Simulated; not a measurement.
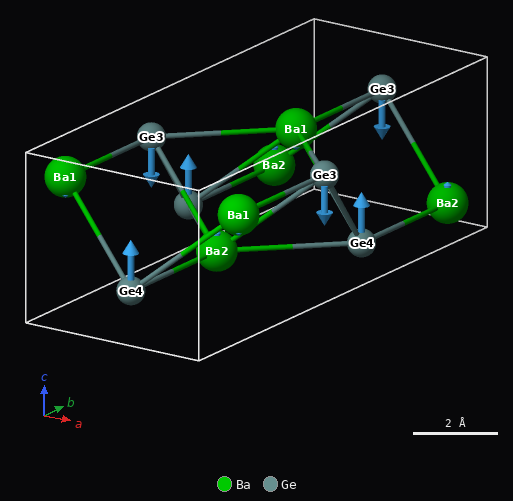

One vibrational mode of solid BaGe at the zone centre. Displacements are drawn as blue arrows; their common scale and sign are arbitrary. The picture is a ball-and-stick view of the conventional cell (2 times the calculation's cell), seen from a free direction. Lengths and directions refer to the drawn axes.

All numbers below come from DFT PBE, scalar-relativistic, plane waves, PAW.

The input:
```yaml
crystal:
  lattice:
    - [2.5317865179, -6.1263282419, 0.0]
    - [2.5317865179, 6.1263282419, 0.0]
    - [0.0, 0.0, 4.3277208009]
  atoms:
    - { symbol: Ba, position: [0.8623793701, 0.1376206299, 0.75] }
    - { symbol: Ba, position: [0.1376206299, 0.8623793701, 0.25] }
    - { symbol: Ge, position: [0.564191744, 0.435808256, 0.75] }
    - { symbol: Ge, position: [0.435808256, 0.564191744, 0.25] }
basis:
  ecutwfc: 420
kpoints:
  mp_grid: { grid: [10, 10, 10] }
hamiltonian:
  xc: pbe
scf:
  occupations: { method: fermi_dirac, width: 0.15 }
output:
  eigenvalues: true
phonons:
  method: dfpt
  eigenvectors: true
```

The frequencies depend somewhat on the k-mesh and the smearing.

What mode is this, and where does it lie in the spectrum?

Answer. This is the B₃g mode at 168 cm⁻¹, optical level 8 of 9, counted from below, Raman-active by symmetry. All motion is along c; atoms of one kind move against one another, with no net shift of any sublattice; the kinetic energy is shared as Ge 97 %, Ba 3 %.

Run time: the PBE phonon run behind this took 3.3 min (wall time) on 2 threads (processor not recorded). The program was a development build.
